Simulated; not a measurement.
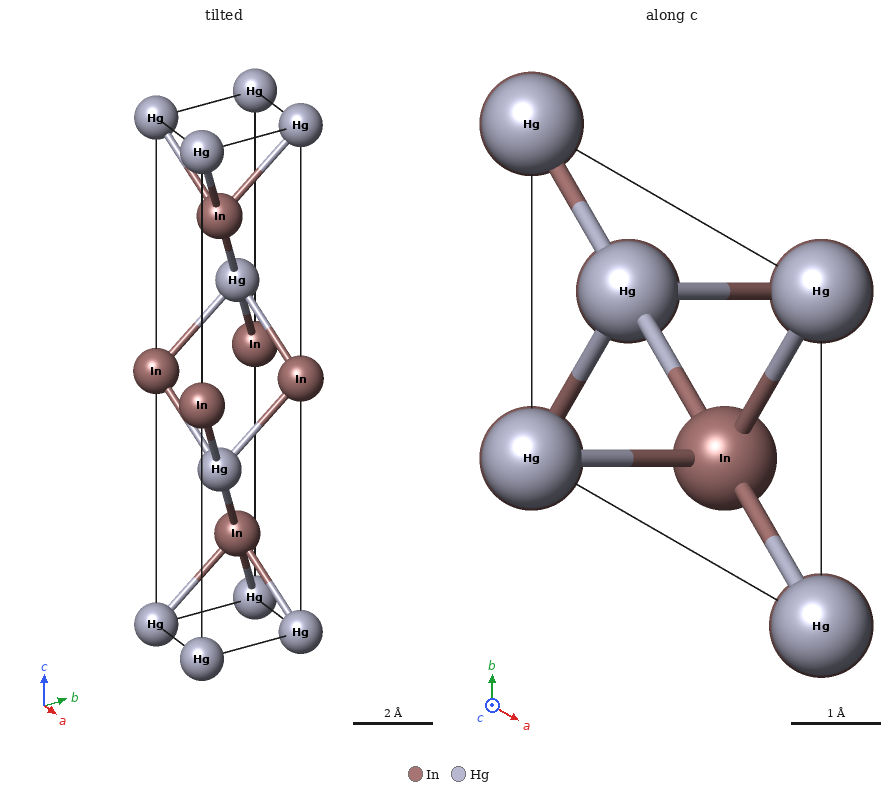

Shown here is a ball-and-stick view of the crystal, taken slightly off an axis and along the c axis. One conventional unit cell is framed, with atoms on its boundary repeated. Cell: a = 3.77 Å, b = 3.77 Å, c = 13.34 Å, α = 90.00°, β = 90.00°, γ = 120.00°.

The cell started as a structure as deposited in the Crystallography Open Database. Earlier steps of the study may have refined or changed the cell and positions. It was run through an electronic-structure code as a DFT input.

Q: Characterise what is shown.

A: Chemical formula InHg. It belongs to space group R-3m (No. 166) and has a rhombohedral (trigonal R) lattice. The cell comprises 3 formula units: 3 In, 3 Hg. Each In atom has six Hg at about 3.1 Å around it. Hg is coordinated by six In at about 3.1 Å. The bonds build a three-dimensional framework.

Level of theory: DFT PBE, scalar-relativistic, plane waves, PAW. Settings were a plane-wave cutoff of 420 eV, k-points about 0.13 Å⁻¹ apart, Gaussian smearing of 0.1 eV, no spin polarisation.

Q: Predict the gap.

A: A metal: bands cross the Fermi level.

Q: How are the electrons shared out in a Bader analysis?

A: In +0.38 e; Hg -0.38 e.

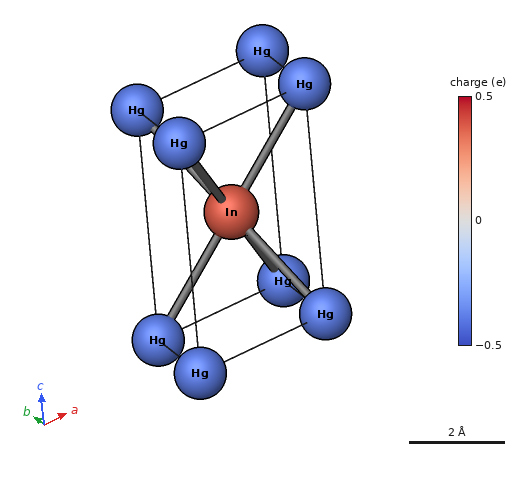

The atoms coloured by those charges. The run's cell of 2 atoms is drawn in a reduced setting, so axes and origin can differ from the first picture.

Q: Are forces and stress small enough to call this relaxed?

A: Yes. All forces vanish to within 0.01 eV/Å. The pressure is 0.0 GPa, close to zero.

The PBE single point behind this (2 atoms in its input) took 83 s on one thread of Arm Neoverse V1. The command was `dft run input.yaml --threads 1 --pin off --max-ram 2560MiB --backend cpu --events-out ev --progress --plain --runs-dir out`. The host was shared, so the time is rough. The program was a development build.
